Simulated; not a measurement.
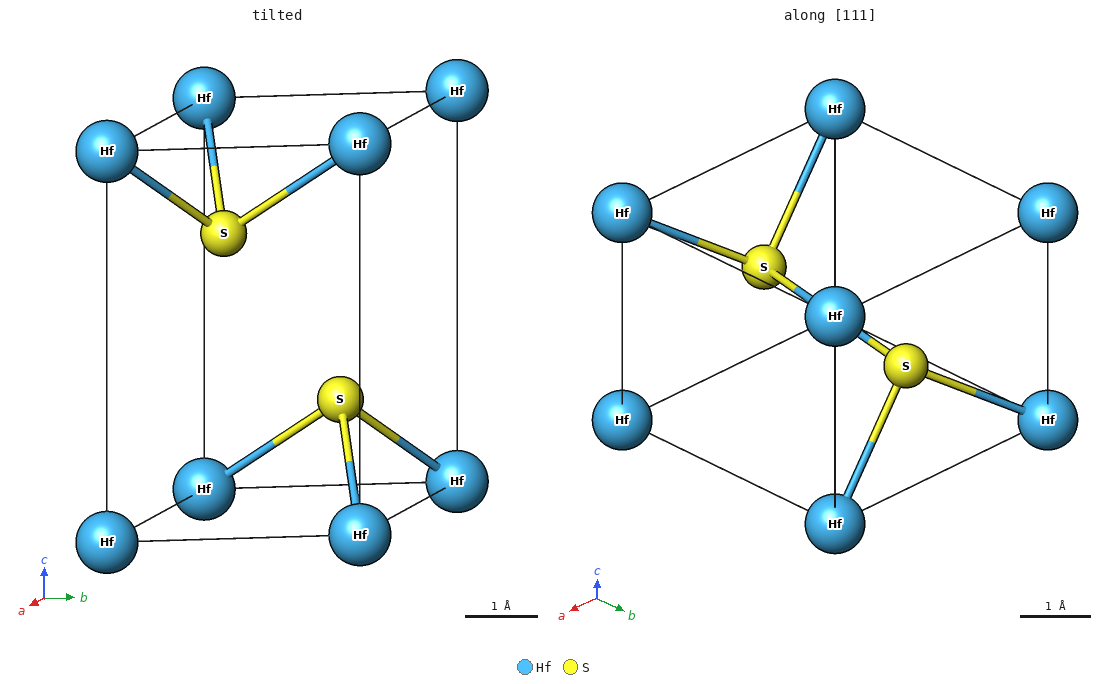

Ball-and-stick representation of a periodic structure, projected slightly off an axis and along [111]. One conventional unit cell is framed, with atoms on its boundary repeated. Cell: a = 3.547 Å, b = 3.547 Å, c = 5.578 Å, α = 90.00°, β = 90.00°, γ = 120.00°.

Chemical formula HfS₂. The symmetry is that of P-3m1 (No. 164), on a primitive hexagonal lattice. The prototype is cadmium iodide (CdI₂, 1T) type. Atoms per cell: 3 (1 Hf, 2 S). Each Hf atom is coordinated by six S in an octahedral arrangement at about 2.5 Å. The neighbours of S are three Hf in a trigonal pyramidal arrangement at about 2.5 Å. Some metal-metal contacts may not be counted. The contacts within bonding distance build HfS2 layers parallel to (001).

The initial geometry was a structure listed in the Materials Project. A relaxation with DFT PBEsol+D3(BJ), scalar-relativistic, plane waves, PAW gave the geometry drawn.

Run time: the PBEsol+D3(BJ) cell relaxation behind this (3 atoms in its input) took 16 s on one thread of Arm Neoverse V2, with a peak memory of 0.41 GiB. The host was shared, so the time is rough. The program was a development build.
